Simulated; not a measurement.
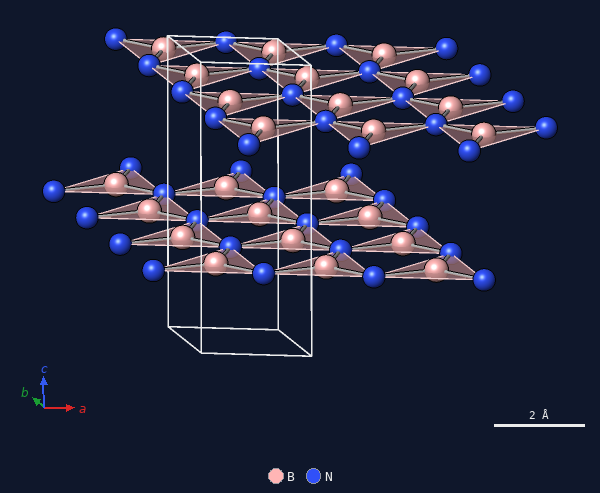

*The structure as given in the input (polyhedral view of the cell of the calculation, repeated 3 × 4 × 1, seen slightly off an axis; polyhedra are completed across the faces of the cell). An atom can appear more than once, as a periodic image.*

**Run report: BN, band-structure calculation**

BN (P-1, 4 atoms in the cell), computed with DFT, PBEsol, all-electron LAPW, scalar-relativistic, no spin polarisation.

The structure derives from an entry of the Crystallography Open Database. It belongs to a series of runs on one base structure; here: equal xy, yz and zx shear strains of +2 %. Figures and captions count atoms from 1; the log counts them from 0 in places.

**Log**
```
LAPW: plane waves up to 11.831 Å⁻¹, error target 1.0e-3 eV per atom; small_component_spin mean_spin; B in spheres of 0.678 Å, 5 of its electrons in bands, Dirac shells []; N in spheres of 0.756 Å, 7 of its electrons in bands, Dirac shells [] (how accurate: hamiltonian.pseudopotentials.lapw.basis_error, Limitations)
Engine: dft, aarch64-unknown-linux-gnu
Pseudopotentials: kind: all_electron
Pseudopotential: B, LAPW, valence charge 5, lapw/all_electron/scalar/gaussian/B, Koelling and Harmon's equation, gaussian nucleus
Pseudopotential: N, LAPW, valence charge 7, lapw/all_electron/scalar/gaussian/N, Koelling and Harmon's equation, gaussian nucleus
Functional definition: PBEsol
  exchange = pbesol_x
  correlation = pbesol_c
Crystal: 4 atoms, lattice volume = 36.159 Å³
Basis set: ecut = 533.2987114860545 eV, 1021 PW (Γ), exchange–correlation at level 2
Bands: 16, of which v1, the nominal top of the filled ones, is band 12 counted from 1 (11 counted from 0)
Symmetry: 2 space group operations
Space group: P-1 (ITA 2), of the structure as read, at distance tolerance 3.3e-5 Å
k-points: 243 of 484
Non-local potential: B, projectors of the file, none
Non-local potential: N, projectors of the file, none
Initial density: superposition of atomic densities (chi_scale 0.1, normalization cell, long waves kept (reshape's long-wave potential 0.00 eV rms))
Initial wavefunctions: plane waves of lowest kinetic energy (no species holds an atomic orbital)
Functional: x = pbesol(κ = 0.804, μ = 0.12345679012345678), c = pbesol(β = 0.046)
iter 1 solved again at ethr=3.48e-2 eV; its pass at ethr=1.00e-1 eV (dr2=8.36e0 eV) is discarded
SCF iter   1: F=—  HF=-4323.906837 eV  |F-HF|=—  |Δ(HF+E_count)|=         —  Δρ=1.53e-1  dr2=8.37e0  ethr=3.48e-2  ⟨swp⟩=2.0  Hψ=27827  notcnv=0
preconditioner: auto → none  [insulator: Δε(μ)=6.118 eV  Ē_g=17.162 eV  σ=0.020 eV  W_gap=1.00  n_scr=4 (ndim 8)  ℏωp=24.7 eV  f_vac=0.000  D(μ)=0.00/eV (n_scr^D=0)  ε∞_Penn≈3.1]
iter 2 solved again at ethr=2.99e-3 eV; its pass at ethr=3.48e-2 eV (dr2=7.18e-1 eV) is discarded
SCF iter   2: F=—  HF=-4320.751917 eV  |F-HF|=—  |Δ(HF+E_count)|=    3.15e0  Δρ=5.79e-2  dr2=7.21e-1  ethr=2.99e-3  ⟨swp⟩=2.0  Hψ=21162  notcnv=0  defer=3
SCF iter   3: F=—  HF=-4320.414006 eV  |F-HF|=—  |Δ(HF+E_count)|=   3.38e-1  Δρ=2.23e-2  dr2=1.20e-1  ethr=2.99e-3  ⟨swp⟩=3.0  Hψ=11325  notcnv=0
SCF iter   4: F=—  HF=-4320.382665 eV  |F-HF|=—  |Δ(HF+E_count)|=         —  Δρ=5.01e-3  dr2=4.86e-3  ethr=5.00e-4  ⟨swp⟩=3.0  Hψ=12026  notcnv=0
the basis was enlarged: its passes take 96.7 KiB over the memory plan, 1 of 1 planned eigensolver slots
SCF iter   5: F=—  HF=-4320.382468 eV  |F-HF|=—  |Δ(HF+E_count)|=   1.97e-4  Δρ=5.46e-4  dr2=4.68e-5  ethr=2.02e-5  ⟨swp⟩=3.0  Hψ=11022  notcnv=0
SCF iter   6: F=—  HF=-4320.382484 eV  |F-HF|=—  |Δ(HF+E_count)|=   1.52e-5  Δρ=4.04e-5  dr2=2.34e-7  ethr=1.95e-7  ⟨swp⟩=3.0  Hψ=9513  notcnv=0
SCF iter   7: F=-4320.382484 eV  HF=-4320.382484 eV  |F-HF|=5.57e-10  |Δ(HF+E_count)|=   2.48e-7  Δρ=2.64e-6  dr2=1.81e-9  ethr=9.76e-10  ⟨swp⟩=3.0  Hψ=10157  notcnv=0
SCF 1 converged in 7 iterations: F = -4320.382484 eV  dr2 = 1.81e-9
```

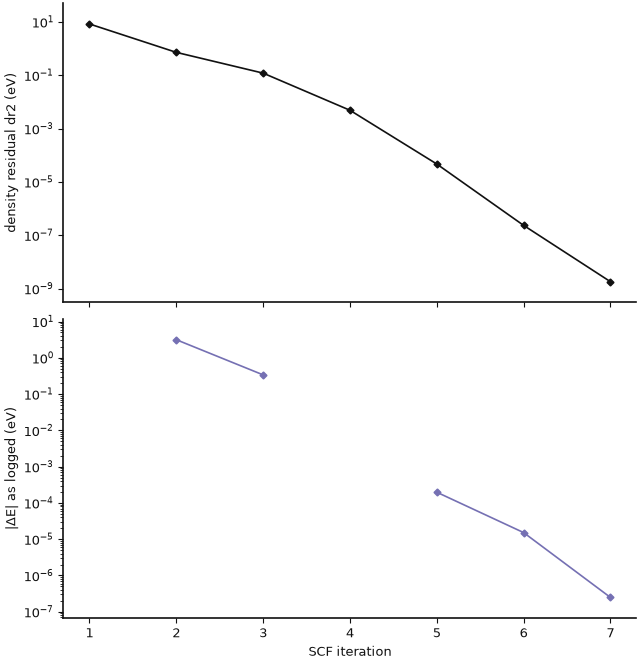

*Convergence of the self-consistent field: density residual dr2 and size of the energy change against the SCF iteration.*

The residual falls at every step.

```
NSCF: frozen V_eff on 41 k-points
SCF converged after 7 iterations
Free energy (F): -4320.382484 eV
Harris-Foulkes:  -4320.382484 eV  (|F-HF|=5.57e-10)
Internal energy: -4320.382484 eV  (E = F + TS)
E sigma→0 (E₀):  -4320.382484 eV
Fermi energy:    6.946668 eV
--- Per-component energies (eV) ---
  E_band       = -2171.760433
  E_kinetic    = 4304.521945
  E_xc         = -580.474404
  E_electrostatic = -8044.430025  (all electrons and nuclei)
  E_smearing   = -0.000000  (= −TS)
  E_closure    = 0.000000  (closes the sum)
  E_atoms      = -4283.694674  (free atoms, spherical and without spin; not in F)
  Σ components = -4320.382484   (vs F -4320.382484, Δ=0.00e0)
  Basis errors (estimates in eV, not in F): energy 6.2e-4 per atom: plane waves 5.9e-4 (3.8e-4 summed), levels above the bands 1.4e-197, relativity 1.6e-8, radial functions 2.9e-5, core shells 0.0e0; eigenvalues (radial functions only) 3.3e-6; not estimated: angular momenta, meshes, grids; target (lapw.basis_error) 1.0e-3; muffin-tin radii B 0.678 Å, N 0.756 Å
--- Forces (eV/Å), atoms counted from 1 ---
  atom   1  B     -0.25944249     0.01267599    -0.00284442
  atom   2  B      0.25944249    -0.01267599     0.00284442
  atom   3  N     -0.26213758     0.01275829    -0.00224183
  atom   4  N      0.26213758    -0.01275829     0.00224183
  max |Σ_I F_I| component: 0.00e0 eV/Å
--- Stress (GPa, compression-positive) ---
        0.329236      -7.471417      -0.164954
       -7.471417       0.311094      -0.165070
       -0.164954      -0.165070       0.874234
  P = ⅓ Tr σ = 0.5049 GPa (5.049 kbar)
--- Band table (eV; the first three rows and the last of 243) ---
  k-point 0: bands = ["-368.0094", "-368.0094", "-165.7585", "-165.7585", "-12.9410", "-12.6442", "-1.4619", "0.6871", "3.4568", "3.4934", "3.5526", "3.5881", "9.8550", "14.9570", "16.0122", "16.2088"]
  k-point 1: bands = ["-368.0094", "-368.0094", "-165.7585", "-165.7585", "-12.8999", "-12.6902", "-1.2011", "0.2961", "3.4621", "3.4880", "3.5578", "3.5829", "10.5611", "14.0479", "16.0727", "16.1883"]
  k-point 2: bands = ["-368.0094", "-368.0094", "-165.7585", "-165.7585", "-12.7975", "-12.7974", "-0.5132", "-0.5131", "3.4742", "3.4760", "3.5696", "3.5712", "12.2385", "12.2388", "16.1285", "16.1451"]
  k-point 242: bands = ["-368.0094", "-368.0094", "-165.7584", "-165.7584", "-10.1237", "-10.0308", "-3.4048", "-3.3243", "0.5591", "0.6053", "2.8368", "3.7369", "9.9066", "10.8640", "14.9276", "15.8162"]
```

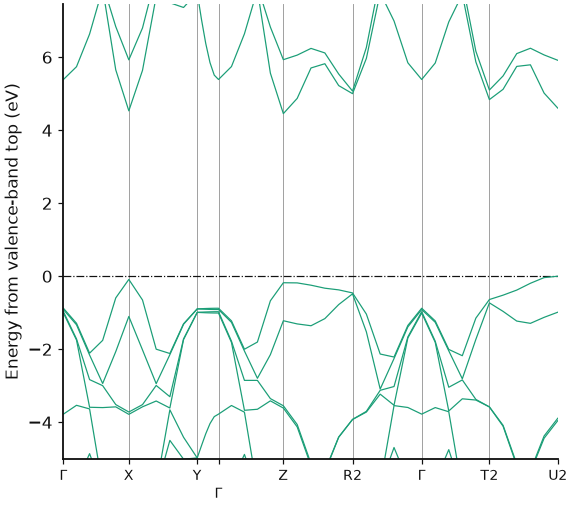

*Band structure along Γ–X–Y–Γ–Z–R2–Γ–T2–U2, with energies from the valence-band top.*

There is a gap of 4.45 eV on this path, indirect, from U2 to Z.

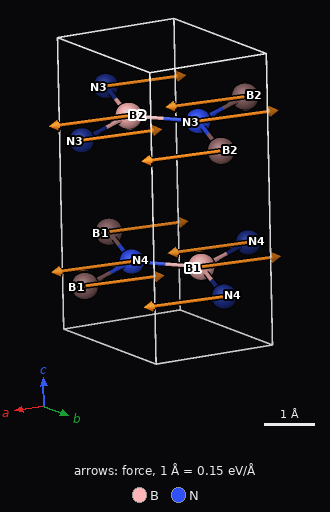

*Forces on the atoms as orange arrows (ball-and-stick view of the cell of the calculation, seen at an oblique angle; neighbours outside the cell are drawn fainter; atoms are numbered from 1 in the order of the input).*

The largest act on N3, N4 (0.26 eV/Å); B1, B2 (0.26 eV/Å). The geometry is not a stationary point of this energy.

The run was set up as follows.

**Input**
```yaml
crystal:
  lattice:
    - [2.5039917043, 0.025039917, 0.025039917]
    - [-1.2303106479, 2.1560004683, 0.0091652458]
    - [0.066612, 0.066612, 6.6612]
  atoms:
    - { symbol: B, position: [0.3333333333, 0.6666666667, 0.25] }
    - { symbol: B, position: [0.6666666667, 0.3333333333, 0.75] }
    - { symbol: "N", position: [0.3333333333, 0.6666666667, 0.75] }
    - { symbol: "N", position: [0.6666666667, 0.3333333333, 0.25] }
kpoints:
  mp_grid: { grid: [11, 11, 4] }
  band_path:
    path:
      - [0.0, 0.0, 0.0]
      - [0.0, -0.5, 0.0]
      - [0.0, 0.0, 0.5]
      - [0.0, 0.0, 0.0]
      - [-0.5, 0.0, 0.0]
      - [-0.5, 0.5, -0.5]
      - [0.0, 0.0, 0.0]
      - [-0.5, 0.0, -0.5]
      - [-0.5, 0.5, 0.0]
    npoints: 5
scf:
  occupations: { method: fermi_dirac, width: 0.02 }
hamiltonian:
  xc: pbesol
  pseudopotentials: { kind: all_electron, lapw: { basis_error: 0.001 } }
output:
  forces: true
  stress: true
  eigenvalues: true
```

Launched with:
```bash
dft run input.yaml --threads 1 --pin off --max-ram 6144MiB --backend cpu --events-out ev --progress --plain --runs-dir out
```

**Results in brief**

| quantity | value |
| --- | --- |
| outcome | converged |
| space group (tolerance 0.01 Å) | P-1 (2) |
| electrons in bands | 24 |
| free energy | −4320.3825 eV |
| Fermi energy | 6.947 eV |
| gap on the k-point mesh | 4.15 eV |
| pressure | 0.50 GPa |
| largest force (length of the vector) | 0.262 eV/Å |
| hardware | 1 thread of Arm Neoverse V2, 24 GiB of memory available, shared host |
| wall time | 73 s |
| peak memory | 1 GiB |
